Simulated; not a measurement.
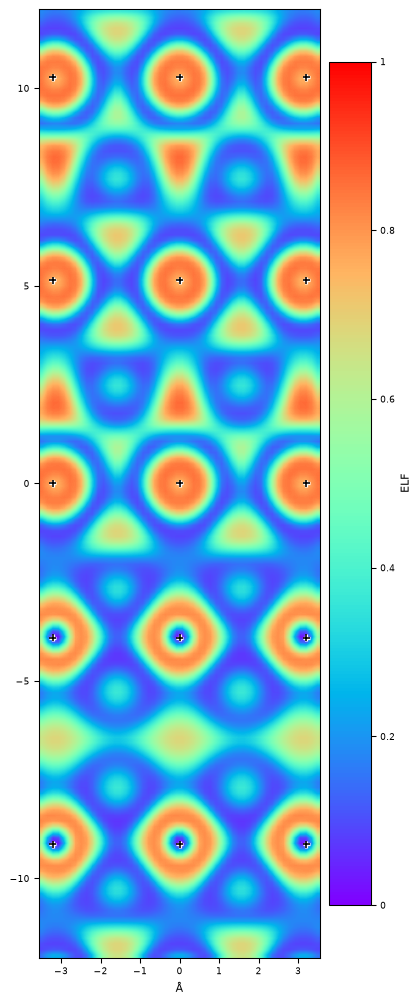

The ELF on a plane through atoms (crosses mark nuclei in the plane).

Level of theory: DFT r2SCAN, scalar-relativistic, plane waves, PAW.

Candidates:
A. AlCu3, a = 3.58 Å, b = 3.58 Å, c = 3.58 Å, α = 90.00°, β = 90.00°, γ = 90.00°. Space group Pm-3m; a cell that goes back to a database of computed crystals (as listed there, or changed since), not necessarily the ambient phase; computed pressure about 8 GPa in this cell; computed without spin polarisation.
B. Hf3N2, a = 3.21 Å, b = 3.21 Å, c = 23.31 Å, α = 90.00°, β = 90.00°, γ = 120.00°. Space group R-3m; a cell that goes back to a database of computed crystals (as listed there, or changed since), not necessarily the ambient phase.

**Which candidate gave the map?**

Candidate B: Hf3N2 on the (100) plane of the conventional cell, which holds Hf and N. Hf–Hf (3.21 Å): the ELF is about 0.20 at the midpoint (no localised pair shows between them).

One of the runs behind this (4 atoms in its input), needed 81 s (wall time) on one thread of Arm Neoverse V1, with a peak memory of 0.5 GiB. The host was shared, so the time is rough. The program was a development build.
